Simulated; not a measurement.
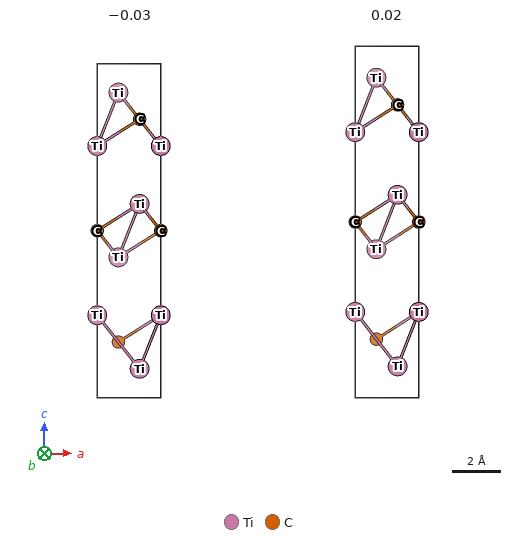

A crystal of Ti$_{2}$C (set up in R-3m), under strain along c alone (the other axes held, atoms relaxed), with energies (extrapolated to zero smearing) counted from the relaxed crystal, which is the row at zero. The picture shows the first and the last member. The picture is a ball-and-stick view of the cell of the calculation, seen along the b axis.

Computed with an electronic-structure code: DFT r2SCAN, scalar-relativistic, plane waves, PAW. Set-up: plane-wave cutoff 500 eV; k-point mesh 12 × 12 × 4; occupations gaussian; smearing width 0.1 eV; no spin polarisation; atoms relaxed in a fixed cell; force threshold 0.008 eV/Å.

```
strain  energy (meV/atom)  a (Å)   c (Å)
 −0.03               9.07  3.078  14.029
 −0.02               3.91  3.078  14.173
 −0.01                  ?      ?       ?
   0.0               0.00  3.078  14.463
  0.01               1.00  3.078  14.607
  0.02               3.81  3.078  14.752
```

### Estimate the missing row from the others, and compare with the calculation.

A parabola through three neighbouring rows (−0.03, −0.02, 0.0) gives, with Lagrange weights, (−0.3333)(9.07) + (1.0000)(3.91) + (0.3333)(0.00) = 0.89 meV/atom. The calculation gives 0.92 meV/atom (a = 3.078 Å, c = 14.318 Å). The estimate is 0.03 meV/atom too low. From the first member to the last: Ti–Ti 3.010 → 3.176 Å, Ti–Ti 2.864 → 2.895 Å, C–Ti 2.102 → 2.113 Å.

The whole series:

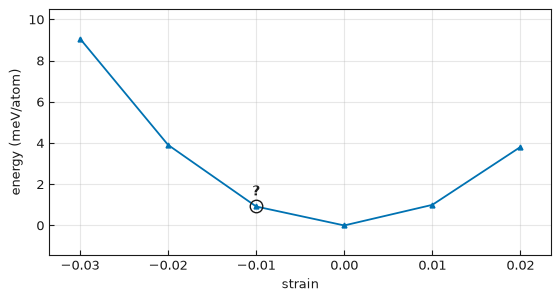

Limits of the set-up: without a dispersion correction the spacing of layers or molecules that only dispersion holds together is unreliable.

Wall times with 9 atoms in the input, where recorded: r2SCAN single point, 83 s; r2SCAN relaxation (5 runs), 4.5 to 5.1 min each. They ran on one thread of Intel Xeon at 2.5 GHz (Skylake/Cascade Lake). Launch command: `dft run input.yaml --threads 1 --pin off --max-ram 2560MiB --backend cpu --events-out ev --progress --plain --runs-dir out`. The times give a sense of scale, and aren't a controlled comparison. The hosts were shared, so the times are rough. The program was a development build.
